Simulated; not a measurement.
## BN: 8 runs along one coordinate

System: BN (P6₃mc, 4 atoms in the cell).
Method: DFT PBEsol, scalar-relativistic, plane waves, PAW, no spin polarisation.

The 8 runs differ only in the geometry, by a strain of the cell at fixed fractional positions. Against run 5, the strain is εxx = η and εyy = η. The structure derives from a Materials Project entry.

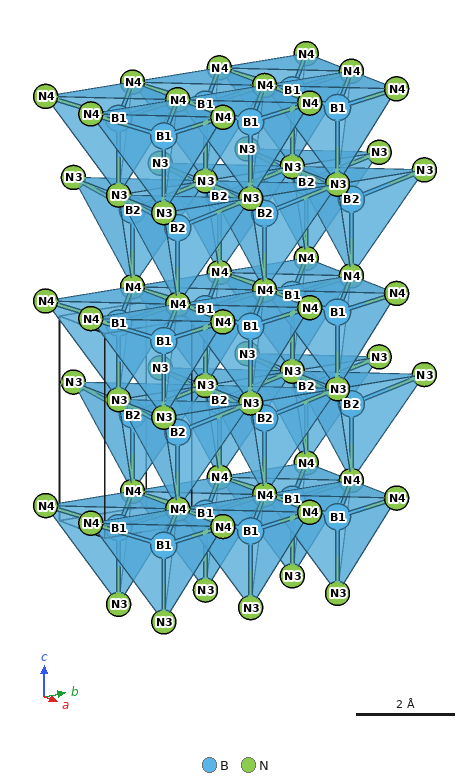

Figure 1. The structure of run 5 (polyhedral view of the cell of the calculation, repeated 2 × 3 × 2, seen slightly off an axis; polyhedra are completed across the faces of the cell; atoms are numbered from 1 in the order of the input).

**Input of run 5**
```yaml
crystal:
  lattice:
    - [2.7454850718, 0.0, 0.0]
    - [-1.3727425359, 2.3776598179, 0.0]
    - [0.0, 0.0, 4.226855]
  atoms:
    - { symbol: B, position: [0.6666666667, 0.3333333333, 0.999724] }
    - { symbol: B, position: [0.3333333333, 0.6666666667, 0.499724] }
    - { symbol: "N", position: [0.6666666667, 0.3333333333, 0.625276] }
    - { symbol: "N", position: [0.3333333333, 0.6666666667, 0.125276] }
basis:
  ecutwfc: 650.0
kpoints:
  mp_grid: { grid: [12, 12, 6] }
hamiltonian:
  xc: pbesol
scf:
  occupations: { method: gaussian, width: 0.05 }
output:
  forces: true
  stress: true
  eigenvalues: true
```

Command:
```bash
dft run input.yaml --threads 1 --pin off --max-ram 2560MiB --backend cpu --events-out ev --progress --plain --runs-dir out
```

Lattice vectors (Å) and fractional positions of run 5:
```
   2.745485    0.000000    0.000000
  -1.372743    2.377660    0.000000
   0.000000    0.000000    4.226855
B   0.666667  0.333333  0.999724
B   0.333333  0.666667  0.499724
N   0.666667  0.333333  0.625276
N   0.333333  0.666667  0.125276
```

Run 3 differs from it as follows:
```diff
-    - [2.7454850718, 0.0, 0.0]
-    - [-1.3727425359, 2.3776598179, 0.0]
+    - [2.3623941316, 0.0, 0.0]
+    - [-1.1811970658, 2.0458933317, 0.0]
```

**Results, with one run withheld**

| run | strain parameter η (%) | free energy per atom, from the lowest run given (meV) | pressure (GPa) | gap on the mesh (eV) |
| --- | --- | --- | --- | --- |
| 1 | −20.9302 | 1206.15 | 228.49 | 3.17 |
| 2 | −17.4419 | 573.41 | 138.28 | 3.81 |
| 3 | −13.9535 | ? | ? | ? |
| 4 | −10.4651 | 0.00 | 26.86 | 4.70 |
| 5 | 0.0000 | 167.63 | −43.83 | 5.32 |
| 6 | 3.4884 | 372.12 | −53.59 | 4.75 |
| 7 | 5.2279 | 489.95 | −56.88 | 4.48 |
| 8 | 6.9767 | 616.41 | −59.33 | 4.15 |

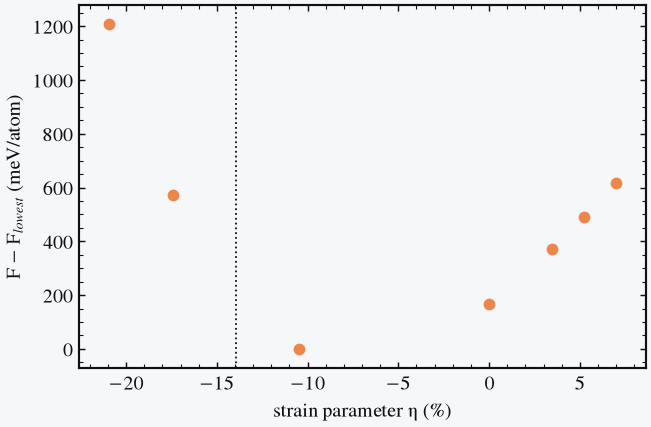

Figure 2. Free energy per atom of the runs given; the dotted line marks run 3.

What should run 3 give?

A cubic polynomial in the coordinate, fitted to the 7 runs given, misses them by at most 13.76 meV per atom. With x = η + 4.7349, it reads F = −27.141 + 24.551 x + 4.0794 x² − 0.13042 x³ (meV per atom). At run 3 it gives 195.38 meV per atom, and the run itself gives 190.64. The fit has its minimum at η = −7.4027 %. The gap on the mesh lies between 3.17 eV (run 1) and 5.32 eV (run 5); run 3 has 4.31 eV. These are gaps of this functional on this mesh, which can miss the band edges; they aren't the measured gap.

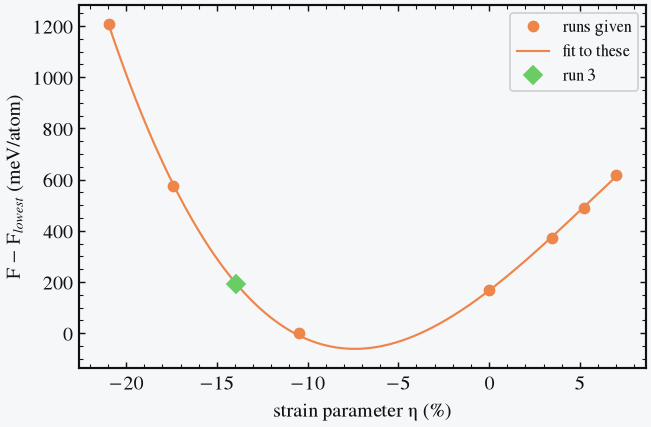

Figure 3. The fit and the withheld run.

**Output, shortened to warnings, some set-up lines, iterations and results (run 3)**
```
Basis set: ecut = 650 eV, 749 PW (Γ), exchange–correlation on 40×40×72 points (8 copies of the dense FFT grid, shifted against one another)
Symmetry: 12 space group operations
k-points: 76 of 864 (time reversal used)
Initial density: superposition of atomic densities (neutral atoms: chi_scale 0, normalization atom), corrected by the library's trained network
[...]
SCF iter   1: F=—  HF=-1066.684469 eV  |F-HF|=—  |Δ(HF+E_count)|=         —  Δρ=1.58e-2  dr2=3.42e-2  ethr=1.77e-3  ⟨swp⟩=5.9  Hψ=5250  notcnv=0
SCF iter   2: F=—  HF=-1066.673424 eV  |F-HF|=—  |Δ(HF+E_count)|=   1.10e-2  Δρ=3.79e-3  dr2=1.74e-3  ethr=2.13e-4  ⟨swp⟩=2.9  Hψ=2349  notcnv=0
SCF iter   3: F=—  HF=-1066.673056 eV  |F-HF|=—  |Δ(HF+E_count)|=   3.67e-4  Δρ=1.48e-3  dr2=1.87e-4  ethr=1.09e-5  ⟨swp⟩=2.8  Hψ=1559  notcnv=0
SCF iter   4: F=—  HF=-1066.673084 eV  |F-HF|=—  |Δ(HF+E_count)|=   2.73e-5  Δρ=2.41e-4  dr2=3.10e-6  ethr=1.17e-6  ⟨swp⟩=2.6  Hψ=1545  notcnv=0
SCF iter   5: F=—  HF=-1066.673121 eV  |F-HF|=—  |Δ(HF+E_count)|=   3.68e-5  Δρ=1.41e-5  dr2=1.33e-8  ethr=1.94e-8  ⟨swp⟩=2.6  Hψ=1476  notcnv=0
SCF iter   6: F=-1066.673121 eV  HF=-1066.673121 eV  |F-HF|=8.30e-11  |Δ(HF+E_count)|=   1.59e-8  Δρ=1.13e-6  dr2=8.22e-11  ethr=8.30e-11  ⟨swp⟩=2.1  Hψ=3237  notcnv=0
SCF 1 converged in 6 iterations: F = -1066.673121 eV  dr2 = 8.22e-11
SCF converged after 6 iterations
Free energy (F): -1066.673121 eV
Harris-Foulkes:  -1066.673121 eV  (|F-HF|=8.30e-11)
Internal energy: -1066.673121 eV  (E = F + TS)
E sigma→0 (E₀):  -1066.673121 eV
Fermi energy:    16.127839 eV
--- Per-component energies (eV) ---
  E_band       = 79.180457
  E_kinetic    = 388.767672
  E_local      = -324.356670  (includes V_loc(G=0)·N_el)
  E_nonlocal   = 117.028321
  E_hartree    = 91.205953
  E_xc         = -189.887994
  E_vxc        = -237.254471  (∫ρ·V_xc dr)
  E_paw        = -399.147630  (= ΣΔE_a)
  E_vpaw       = -47.416233  (= ΣTr[D̂ρ^β])
  E_aug_tail   = 0.000008  (compensation charges beyond the density's cutoff)
  E_ewald      = -750.368401
  E_core_change = 0.085620  (= ΣΔE_core)
  E_smearing   = -0.000000  (= −TS)
  E_closure    = -0.000000  (closes the sum)
  Σ components = -1066.673121   (vs F -1066.673121, Δ=0.00e0)
--- Forces (eV/Å), atoms counted from 1 ---
  atom   1  B     -0.00000000     0.00000000    -0.61241877
  atom   2  B      0.00000000    -0.00000000    -0.61241877
  atom   3  N      0.00000000    -0.00000000     0.61241932
  atom   4  N      0.00000000     0.00000000     0.61241932
  max |Σ_I F_I| component: 1.10e-6 eV/Å
--- Stress (GPa, compression-positive) ---
      107.617412      -0.000000      -0.000000
       -0.000000     107.617412       0.000000
       -0.000000       0.000000       4.649476
  P = ⅓ Tr σ = 73.2948 GPa (732.948 kbar)
```

Cost: 8 timed runs behind this (PBEsol single point; inputs of 4 atoms) took 4.5 to 7.7 s of wall time each (median 6.4 s), on one thread of Intel Xeon at 2.7 GHz. The hosts were shared with other jobs. The program was a development build.
